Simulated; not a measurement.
# Run report: TiAl, geometry relaxation

The run: geometry relaxation of TiAl (P4/mmm, 2 atoms in the cell). Method and program: DFT r2SCAN, scalar-relativistic, plane waves, PAW, no spin polarisation.

The structure derives from a Materials Project entry. Figures and captions count atoms from 1; the log counts them from 0 in places.

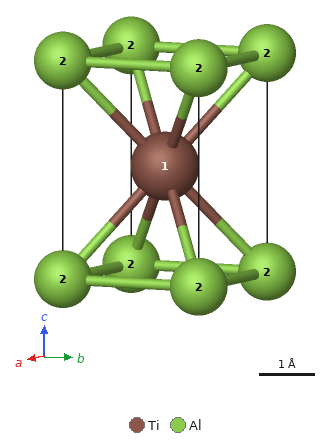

Figure 1. The structure as given in the input (ball-and-stick view of the cell of the calculation, seen at an oblique angle; atoms are numbered from 1 in the order of the input). An atom can appear more than once, as a periodic image.

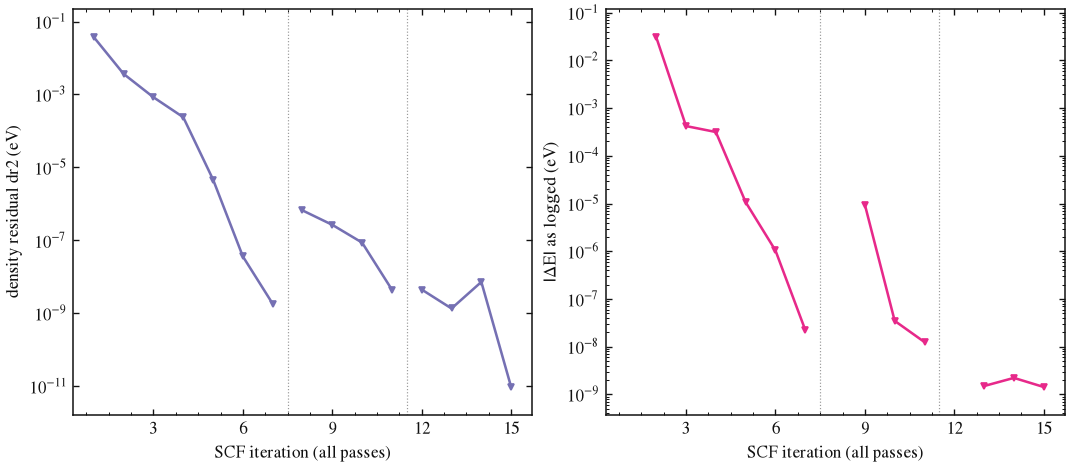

Figure 2. Convergence of the self-consistent field: density residual dr2 and size of the energy change against the SCF iteration. The dotted lines part the SCF passes of the relaxation: geometry steps, rejected trials and re-solves on a re-selected basis. The passes take 7, 4 and 4 iterations.

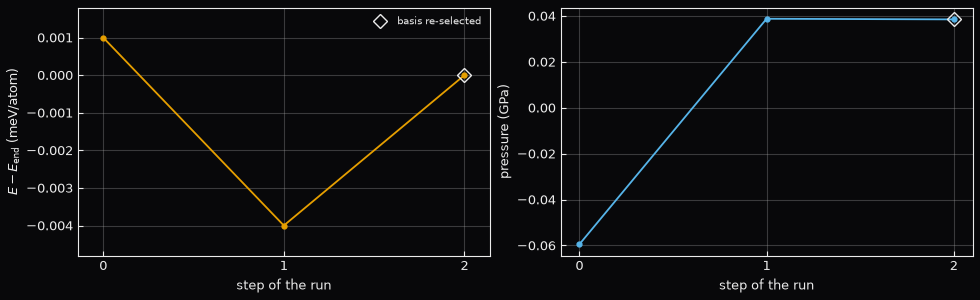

Figure 3. Progress of the relaxation, step by step (the first geometry is step 0 here and step 1 in the log). The atoms keep their places relative to the cell (all moves are under 0.005 Å). The volume changes by −0.1 %, with a = b 2.811 → 2.810 Å (0.0 %), c stays at 4.066 Å. The space group stays P4/mmm (No. 123). After 1 geometry step the energy has fallen by next to nothing (0.0 meV per atom). All forces vanish by symmetry, so only the cell relaxes. Pressure: −0.06 GPa at the start and 0.04 GPa at the end. A last SCF at the same geometry on a re-selected plane-wave basis shifts the energy by +0.0 meV per atom. (Atoms are counted from 1 in the order of the input.)

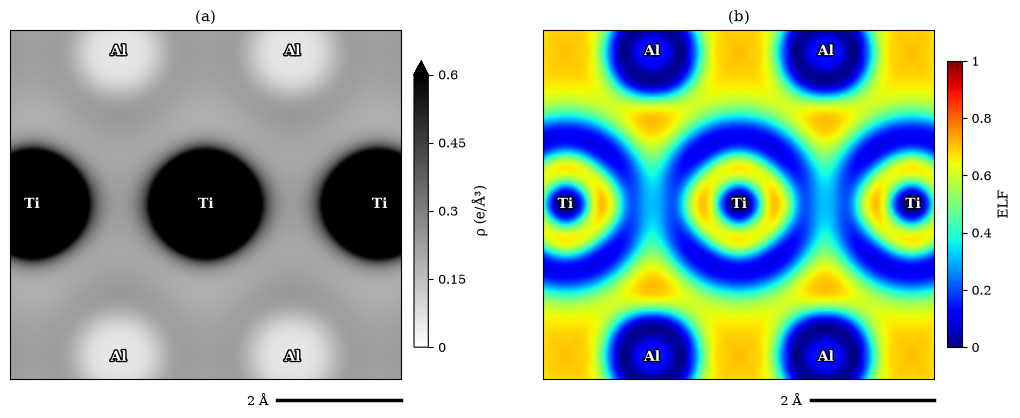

Figure 4. (a) valence charge density (pseudo); (b) electron localisation function on the (011̄) plane of the conventional cell. The section cuts through Ti and Al sites. Ti–Ti (2.81 Å): ρ at the midpoint is about 0.24 e/Å³; the ELF is about 0.30 at the midpoint; no localised pair between them. Al–Al (2.81 Å): ρ at the midpoint is about 0.23 e/Å³; the ELF peaks at about 0.70 between the atoms. Ti–Al (2.84 Å): the density is about 0.2 e/Å³ at the midpoint; the ELF is about 0.40 at the midpoint (metallic bonding. Away from the nuclei the density in this plane falls to 0.19 e/Å³ at its lowest. The strong features right at Ti lie inside the PAW spheres (semicore, d or f shells) and say nothing about bonding. In a PAW calculation such maps are meaningful between the atoms, not at the nuclei.

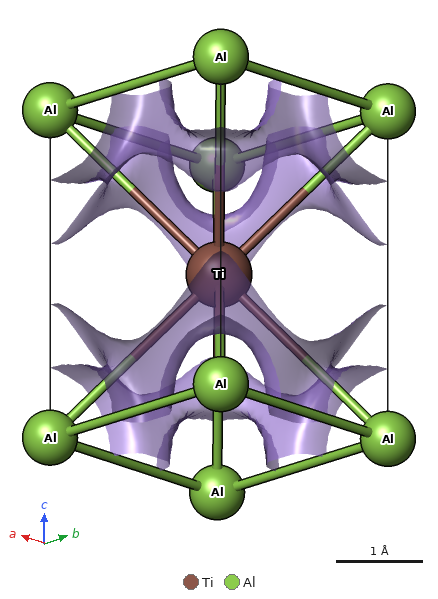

Figure 5. Isosurface of the ELF at 0.65 (purple), seen at an oblique angle. Core shells and regions of very low density are left out. Sticks mark near contacts. The outline is the cell set on symmetry axes. Along the contacts the grid gives the following. Ti–Ti (2.81 Å): the ELF is about 0.30 at the midpoint (no localised pair between them). Al–Al (2.81 Å): the ELF peaks at about 0.70 between the atoms.

These pictures come from the run below.

### The input
```yaml
crystal:
  lattice:
    - [2.81075181, 0.0, 0.0]
    - [0.0, 2.81075181, 0.0]
    - [0.0, 0.0, 4.06642192]
  atoms:
    - { symbol: Ti, position: [0.5, 0.5, 0.5] }
    - { symbol: Al, position: [0.0, 0.0, 0.0] }
basis:
  ecutwfc: 500
kpoints:
  mp_grid: { grid: [14, 14, 10] }
hamiltonian:
  xc: r2scan
scf:
  occupations: { method: gaussian, width: 0.1 }
output:
  forces: true
  stress: true
  eigenvalues: true
  write_density: true
  write_potential: true
  elf: true
  volumetric_format: npy
relax:
  adjacent_minimum: "off"
  f_tol: 0.005
  max_steps: 80
  cell: { stress_tol: 0.05 }
```

Launched with:
```bash
dft run input.yaml --threads 1 --pin off --max-ram 2560MiB --backend cpu --events-out ev --progress --plain --runs-dir out
```

### Output
```
Engine: dft, aarch64-unknown-linux-gnu
Pseudopotentials: kind: paw
Pseudopotential: Ti, paw, valence charge 12, recommended cutoff 500 eV (meta_gga), Ti.paw
Pseudopotential: Al, paw, valence charge 3, recommended cutoff 500 eV (meta_gga), Al.paw
Functional definition: r2SCAN
  parameter k0 = 0.174
  parameter k1 = 0.065
  parameter a1 = 4.9479
  exchange = r2scan_x(k0 = k0, k1 = k1, a1 = a1)
  correlation = r2scan_c
Crystal: 2 atoms, lattice volume = 32.126 Å³
Basis set: ecut = 500 eV, 815 PW (Γ), exchange–correlation on 96×96×120 points (64 copies of the dense FFT grid, shifted against one another)
Bands: 12, of which v1, the nominal top of the filled ones, is band 8 counted from 1 (7 counted from 0)
Symmetry: 16 space group operations
Space group: P4/mmm (ITA 123), of the structure as read, at distance tolerance 3.2e-5 Å
k-points: 216 of 1960
Non-local potential: Ti, projectors of the file, l = 0: 3, l = 1: 2, l = 2: 3, l = 3: 1
Non-local potential: Al, projectors of the file, l = 0: 2, l = 1: 2, l = 2: 1
PAW form: soft (Blöchl's): semilocal exchange-correlation on the pseudo side does not see the compensation charge
PAW frozen core: Ti, regenerated for the run's functional (the file was generated under x = pbe(κ = 0.804, μ = 0.2195149727645171), c = pbe(β = 0.06672455060314922))
PAW frozen core: Al, regenerated for the run's functional (the file was generated under x = pbe(κ = 0.804, μ = 0.2195149727645171), c = pbe(β = 0.06672455060314922))
PAW one-centre angular grid: Ti, 590 points (default); XC on 160 Gauss nodes
PAW one-centre angular grid: Al, 302 points (default); XC on 160 Gauss nodes
Initial density: superposition of atomic densities (neutral atoms: chi_scale 0, normalization atom), corrected by the library's trained network
Initial wavefunctions: pseudopotential atomic-orbital guess
Functional: x = r2scan, c = r2scan; τ floored in thin density (d = 2e-4 eV/Å³)
SCF iter   1: F=—  HF=-3045.657385 eV  |F-HF|=—  |Δ(HF+E_count)|=         —  Δρ=1.17e-2  dr2=3.72e-2  dr2_τ=1.89e-2  ethr=1.77e-3  ⟨swp⟩=4.9  Hψ=13182  notcnv=0
preconditioner: auto → none  [metal: Δε(μ)=0.016 eV  Ē_g=5.805 eV  σ=0.100 eV  W_gap=0.09  n_scr=6 (ndim 8)  ℏωp=17.3 eV  f_vac=0.000  D(μ)=1.56/eV (n_scr^D=14)  sad-step TF]
SCF iter   2: F=—  HF=-3045.688117 eV  |F-HF|=—  |Δ(HF+E_count)|=   3.07e-2  Δρ=4.16e-3  dr2=3.66e-3  dr2_τ=5.84e-4  ethr=2.48e-4  ⟨swp⟩=2.5  Hψ=6503  notcnv=0  defer=47
SCF iter   3: F=—  HF=-3045.688538 eV  |F-HF|=—  |Δ(HF+E_count)|=   4.21e-4  Δρ=1.92e-3  dr2=8.39e-4  dr2_τ=4.31e-5  ethr=2.44e-5  ⟨swp⟩=2.3  Hψ=3332  notcnv=0  defer=47
SCF iter   4: F=—  HF=-3045.688854 eV  |F-HF|=—  |Δ(HF+E_count)|=   3.16e-4  Δρ=8.60e-4  dr2=2.38e-4  dr2_τ=1.88e-5  ethr=5.59e-6  ⟨swp⟩=2.7  Hψ=3841  notcnv=0  defer=47
SCF iter   5: F=—  HF=-3045.688865 eV  |F-HF|=—  |Δ(HF+E_count)|=   1.07e-5  Δρ=1.84e-4  dr2=4.66e-6  dr2_τ=4.00e-7  ethr=1.58e-6  ⟨swp⟩=2.2  Hψ=3078  notcnv=0  defer=47
SCF iter   6: F=—  HF=-3045.688866 eV  |F-HF|=—  |Δ(HF+E_count)|=   1.04e-6  Δρ=1.59e-5  dr2=3.63e-8  dr2_τ=1.48e-9  ethr=6.67e-10  ⟨swp⟩=6.4  Hψ=14303  notcnv=0
SCF iter   7: F=-3045.688866 eV  HF=-3045.688866 eV  |F-HF|=2.38e-10  |Δ(HF+E_count)|=   2.24e-8  Δρ=2.66e-6  dr2=1.83e-9  dr2_τ=4.58e-11  ethr=2.42e-10  ⟨swp⟩=4.2  Hψ=12345  notcnv=0
SCF 1 converged in 7 iterations: F = -3045.688866 eV  dr2 = 1.83e-9
  greatest PAW one-centre occupation: 1.001 electrons in one spin orbital (limit 2), on the Ti atom at site 0 (counted from 0), in its partial waves of l = 1
relax step   1: F+E_penalty+E_count = -3045.68886590 eV  Δ(F+E_penalty+E_count) = +0.000e0 eV  max|allowed force component| = 1.017e-28 eV/Å  Δτ_max = 0.0000 Å  P = -0.059 GPa  Ω = 32.126 Å³  (7 SCF iters, dr2 threshold 1.00e-7 eV, accepted)
Crystal: 2 atoms, lattice volume = 32.100 Å³
Initial density: handed on by an earlier stage of this run
Initial wavefunctions: those handed on with the density
iter 1 solved again at ethr=3.98e-9 eV; its pass at ethr=3.10e-3 eV (dr2=5.97e-7 eV) is discarded
SCF iter   1: F=—  HF=-3045.688866 eV  |F-HF|=—  |Δ(HF+E_count)|=         —  Δρ=3.47e-5  dr2=6.64e-7  dr2_τ=5.32e-6  ethr=3.98e-9  ⟨swp⟩=2.0  Hψ=16101  notcnv=0
preconditioner: auto → none  [metal: Δε(μ)=0.013 eV  Ē_g=5.732 eV  σ=0.100 eV  W_gap=0.07  n_scr=6 (ndim 8)  ℏωp=17.3 eV  f_vac=0.000  D(μ)=1.58/eV (n_scr^D=14)]
SCF iter   2: F=—  HF=-3045.688876 eV  |F-HF|=—  |Δ(HF+E_count)|=   9.44e-6  Δρ=2.13e-5  dr2=2.67e-7  dr2_τ=1.08e-8  ethr=3.98e-9  ⟨swp⟩=2.0  Hψ=4239  notcnv=0
SCF iter   3: F=—  HF=-3045.688876 eV  |F-HF|=—  |Δ(HF+E_count)|=   3.48e-8  Δρ=1.61e-5  dr2=8.69e-8  dr2_τ=6.81e-9  ethr=1.78e-9  ⟨swp⟩=2.1  Hψ=3274  notcnv=0
SCF iter   4: F=-3045.688876 eV  HF=-3045.688876 eV  |F-HF|=2.20e-9  |Δ(HF+E_count)|=   1.25e-8  Δρ=5.00e-6  dr2=4.46e-9  dr2_τ=1.08e-9  ethr=7.30e-11  ⟨swp⟩=5.0  Hψ=12147  notcnv=0
SCF 2 converged in 4 iterations: F = -3045.688876 eV  dr2 = 4.46e-9
relax step   2: F+E_penalty+E_count = -3045.68887589 eV  Δ(F+E_penalty+E_count) = -9.991e-6 eV  max|allowed force component| = 7.642e-31 eV/Å  Δτ_max = 0.0000 Å  P = +0.039 GPa  Ω = 32.100 Å³  energy of the carried Pulay correction = +8.059e-6 eV  (4 SCF iters, dr2 threshold 1.09e-8 eV, accepted)
Initial wavefunctions: pseudopotential atomic-orbital guess (no wavefunctions were taken with the density)
iter 1 solved again at ethr=4.54e-9 eV; its pass at ethr=3.10e-3 eV (dr2=6.81e-7 eV) is discarded
SCF iter   1: F=—  HF=-3045.688868 eV  |F-HF|=—  |Δ(HF+E_count)|=         —  Δρ=5.18e-6  dr2=4.49e-9  dr2_τ=1.21e-9  ethr=4.54e-9  ⟨swp⟩=3.1  Hψ=20894  notcnv=0
preconditioner: auto → none  [metal: Δε(μ)=0.013 eV  Ē_g=5.731 eV  σ=0.100 eV  W_gap=0.07  n_scr=6 (ndim 8)  ℏωp=17.3 eV  f_vac=0.000  D(μ)=1.58/eV (n_scr^D=14)]
SCF iter   2: F=—  HF=-3045.688868 eV  |F-HF|=—  |Δ(HF+E_count)|=   1.50e-9  Δρ=2.52e-6  dr2=1.36e-9  dr2_τ=2.01e-10  ethr=2.99e-11  ⟨swp⟩=2.8  Hψ=3977  notcnv=0
SCF iter   3: F=—  HF=-3045.688868 eV  |F-HF|=—  |Δ(HF+E_count)|=   2.22e-9  Δρ=3.65e-6  dr2=7.26e-9  dr2_τ=2.38e-10  ethr=9.03e-12  ⟨swp⟩=2.0  Hψ=4031  notcnv=0  recentre
SCF iter   4: F=-3045.688868 eV  HF=-3045.688868 eV  |F-HF|=9.09e-13  |Δ(HF+E_count)|=   1.43e-9  Δρ=2.50e-7  dr2=9.57e-12  dr2_τ=1.15e-12  ethr=1.00e-12  ⟨swp⟩=4.0  Hψ=11708  notcnv=0
SCF 3 converged in 4 iterations: F = -3045.688868 eV  dr2 = 9.57e-12
relax step   3: F+E_penalty+E_count = -3045.68886844 eV  Δ(F+E_penalty+E_count) = +7.451e-6 eV  max|allowed force component| = 1.689e-30 eV/Å  Δτ_max = 0.0000 Å  P = +0.038 GPa  Ω = 32.100 Å³  stress off target by 4.04e-2 GPa  SCF on the basis re-selected at this cell (its energy is not comparable with the rows above)  (4 SCF iters)
basis re-selected at this cell: Δ(F+E_penalty+E_count) = +7.451e-6 eV, ΔP = -0.000 GPa vs the last step (what re-selecting the basis moved, of the pressure what is left beyond the Pulay correction that the steps carried, after the strain that the cell walked since its last selection, with what the two solves' SCF thresholds leave and, on support functions, any second-order correction that the steps lacked; it is no measure of the basis error at this ecutwfc). This SCF's stress stands 4.04e-2 GPa from its target on what of the cell is left free (relax.cell.stress_tol is 5.00e-2 GPa) and its largest allowed force component is 1.69e-30 eV/Å (relax.f_tol is 5.00e-3 eV/Å): within both
SCF converged after 4 iterations
Free energy (F): -3045.688868 eV
Harris-Foulkes:  -3045.688868 eV  (|F-HF|=9.09e-13)
Internal energy: -3045.680958 eV  (E = F + TS)
E sigma→0 (E₀):  -3045.684913 eV
Entropy (-TS):   -0.007910 eV (-3.955 meV/atom)
Fermi energy:    11.132237 eV
--- Per-component energies (eV) ---
  E_band       = -176.578230
  E_kinetic    = 297.207815
  E_local      = -1069.652329  (includes V_loc(G=0)·N_el)
  E_nonlocal   = 17.874867
  E_hartree    = 458.445110
  E_xc         = -130.326612
  E_vxc        = -164.831394  (∫ρ·V_xc dr)
  E_paw        = -1530.537955  (= ΣΔE_a)
  E_vpaw       = -184.406405  (= ΣTr[D̂ρ^β])
  E_aug_tail   = 0.000092  (compensation charges beyond the density's cutoff)
  E_vtau       = 10.338976  (kinetic-family band-sum trace: ∫τ·v_τ [+ j·A + Jᵃ·Aᵃ] dr)
  E_ewald      = -1088.378381
  E_core_change = -0.313565  (= ΣΔE_core)
  E_smearing   = -0.007910  (= −TS)
  E_closure    = -0.000000  (closes the sum)
  Σ components = -3045.688868   (vs F -3045.688868, Δ=0.00e0)
--- Forces (eV/Å), atoms counted from 1 ---
  atom   1  Ti     0.00000000     0.00000000     0.00000000
  atom   2  Al    -0.00000000     0.00000000     0.00000000
  max |Σ_I F_I| component: 3.18e-30 eV/Å
--- Stress (GPa, compression-positive) ---
        0.037518       0.000000       0.000000
        0.000000       0.037518       0.000000
        0.000000       0.000000       0.040448
  P = ⅓ Tr σ = 0.0385 GPa (0.385 kbar)
--- Band table (eV; the first three rows and the last of 216) ---
  k-point 0: bands = ["-47.8443", "-23.2012", "-22.7150", "-22.7150", "1.4696", "9.1239", "10.1481", "10.5899", "13.5136", "13.5136", "14.8543", "17.7127"]
  k-point 1: bands = ["-47.8443", "-23.2030", "-22.7150", "-22.7150", "1.5663", "8.6353", "10.1645", "10.8796", "13.4748", "13.4748", "14.8557", "18.0043"]
  k-point 2: bands = ["-47.8441", "-23.2079", "-22.7148", "-22.7148", "1.8475", "7.6912", "10.2081", "11.3006", "13.3773", "13.3773", "14.8591", "18.7695"]
  k-point 215: bands = ["-47.7167", "-23.1627", "-23.1627", "-23.0893", "8.5111", "8.7155", "8.7155", "13.3204", "13.5130", "13.7977", "15.4449", "15.4449"]
--- Relaxed structure (2 steps of the walk, 2 accepted, 1 SCFs on fresh bases) ---
  F+E_penalty+E_count = -3045.68886844 eV   max|allowed force component| = 1.689e-30 eV/Å   (the final SCF, on the basis selected at the relaxed cell)
  cell:  # Å, volume = 32.1001 Å³
    - [2.809842433108127, 0.0, 0.0]
    - [0.0, 2.809842433108127, 0.0]
    - [0.0, 0.0, 4.065767296928534]
  atoms:
    - { symbol: Ti, position: [0.5, 0.5, 0.5] }
    - { symbol: Al, position: [1.3918145264972977e-35, -1.0706265588440752e-36, 0.0] }
```

### Trajectory as extended XYZ (Å, eV, eV/Å), 3 frames, from step=1 to step=3
```
2
Lattice="2.8108 0.0000 0.0000 0.0000 2.8108 0.0000 0.0000 0.0000 4.0664" Properties=species:S:1:pos:R:3:forces:R:3 step=1 energy=-3045.68887 pressure_GPa=-0.06
Ti    1.4054    1.4054    2.0332    0.0000   0.0000   0.0000
Al    0.0000    0.0000    0.0000    0.0000   0.0000   0.0000
2
Lattice="2.8098 0.0000 0.0000 0.0000 2.8098 0.0000 0.0000 0.0000 4.0658" Properties=species:S:1:pos:R:3:forces:R:3 step=2 energy=-3045.68888 pressure_GPa=0.04
Ti    1.4049    1.4049    2.0329    0.0000   0.0000   0.0000
Al    0.0000    0.0000    0.0000    0.0000   0.0000   0.0000
2
Lattice="2.8098 0.0000 0.0000 0.0000 2.8098 0.0000 0.0000 0.0000 4.0658" Properties=species:S:1:pos:R:3:forces:R:3 step=3 energy=-3045.68887 pressure_GPa=0.04
Ti    1.4049    1.4049    2.0329    0.0000   0.0000   0.0000
Al    0.0000    0.0000    0.0000    0.0000   0.0000   0.0000
```

### Results in brief

- outcome: converged
- space group (tolerance 0.01 Å): P4/mmm (123)
- electrons treated: 15
- free energy: −3045.6889 eV
- Fermi energy: 11.132 eV
- gap on the k-point mesh: none (metallic)
- pressure: 0.04 GPa
- final volume: 32.10 Å³
- largest force (length of the vector) at the end: under 0.001 eV/Å
- final cell: a = 2.810 Å, b = 2.810 Å, c = 4.066 Å, α = 90.00°, β = 90.00°, γ = 90.00°
- hardware: 1 thread of Arm Neoverse V2, 24 GiB of memory available, shared host
- wall time: 33 s
- peak memory: 0.47 GiB
